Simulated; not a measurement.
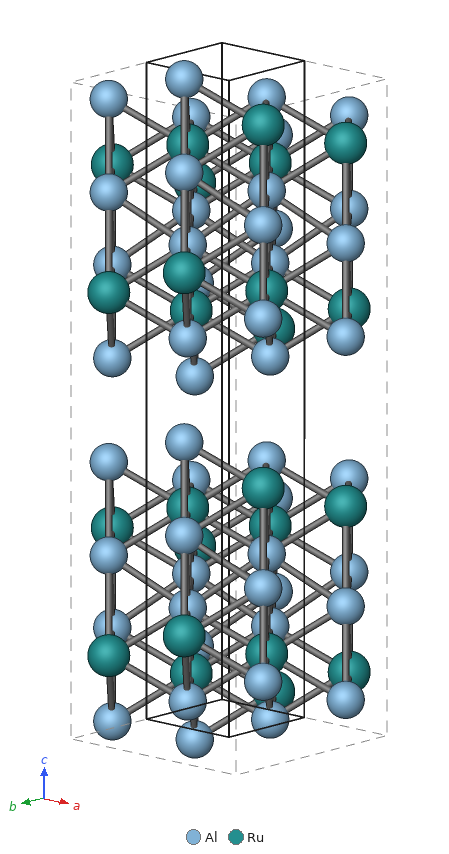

Ball-and-stick representation of a periodic structure, projected from a general direction. The solid frame is a single conventional unit cell within a 2×2×1 block.

Al2Ru, space group P4/nmm (No. 129), a = 3.12 Å, b = 3.12 Å, c = 18.89 Å, α = 90.00°, β = 90.00°, γ = 90.00°.

Results below were computed with DFT r2SCAN, scalar-relativistic, plane waves, PAW; the settings were a kinetic-energy cutoff of 500 eV, k-points about 0.13 Å⁻¹ apart, Gaussian smearing of 0.15 eV, no spin polarisation.

**What is the electronic character?**

No gap: in this calculation bands cross the Fermi level.

**Under what pressure is the structure?**

The computed pressure is -3.3 GPa (stretched: it would shrink).

It goes back to a structure listed in the Materials Project. The crystal was then opened or pressed together across a cut. An electronic-structure calculation with the program was run on it.

The r2SCAN single point behind this (12 atoms in its input) took 35 s of wall time on 2 threads of virtual AMD Turin (Zen 5), with a peak memory of 1.2 GiB. The host was shared with other jobs. The program was a development build.
